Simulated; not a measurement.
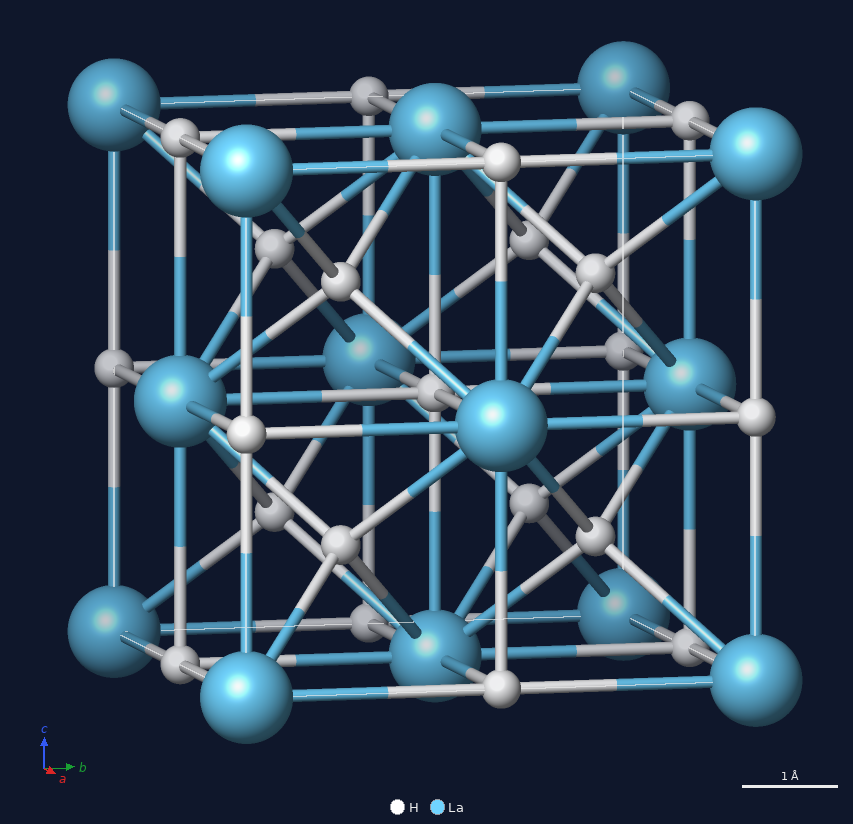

The crystal in a ball-and-stick representation, seen slightly off an axis. One drawn cell (a repeat of the simulation cell) is framed, with atoms on its boundary repeated. Cell: a = 5.55 Å, b = 5.55 Å, c = 5.60 Å, α = 90.00°, β = 90.00°, γ = 90.00°.

The initial geometry was a structure listed in the Materials Project. Earlier steps of the study, as a rule a relaxation of our own, may have changed the cell and positions, so they can lie some per cent off the listed ones. It went into a calculation with the program.

Q: Describe the arrangement of the atoms.

A: Its composition is LaH$_{3}$. Strictly the space group is I4/mmm (No. 139, within 0.01 Å). It is a distorted form of a face-centred cubic structure, space group Fm-3m (No. 225) within 0.25 Å: D0₃ (BiF₃ or Fe₃Al type). It has 16 atoms to the cell (4 La, 12 H). La bonds to 14 H at about 2.4 to 2.8 Å. The bonds build a three-dimensional framework.

The numbers come from DFT r2SCAN, scalar-relativistic, plane waves, PAW, using plane waves up to 500 eV, k-points about 0.19 Å⁻¹ apart, Gaussian smearing of 0.05 eV, no spin polarisation.

Q: Is it conducting or gapped at this level?

A: A semiconductor at this level, with a gap of 0.12 eV, indirect.

Q: State the Bader charges by element.

A: La +1.86 e; H -0.64 to -0.59 e.

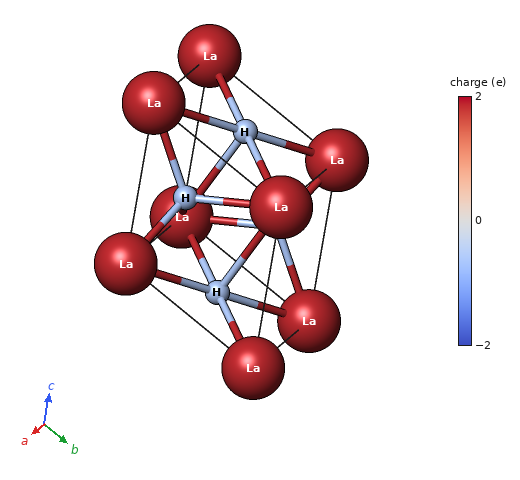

The atoms coloured by those charges. The run's cell of 4 atoms is drawn in a reduced setting, so axes and origin can differ from the first picture.

Q: Is the structure relaxed at this level of theory?

A: Yes. All forces vanish to within 0.01 eV/Å. The pressure is 0.1 GPa, close to zero.

The r2SCAN single point behind this (4 atoms in its input) took 15 s of wall time on 4 threads of Arm Neoverse V2, with a peak memory of 0.65 GiB. The command was `dft run input.yaml --threads 4 --pin off --max-ram 7168MiB --backend cpu --events-out ev --progress --plain --runs-dir out`. The host was shared with other jobs. The program was a development build.
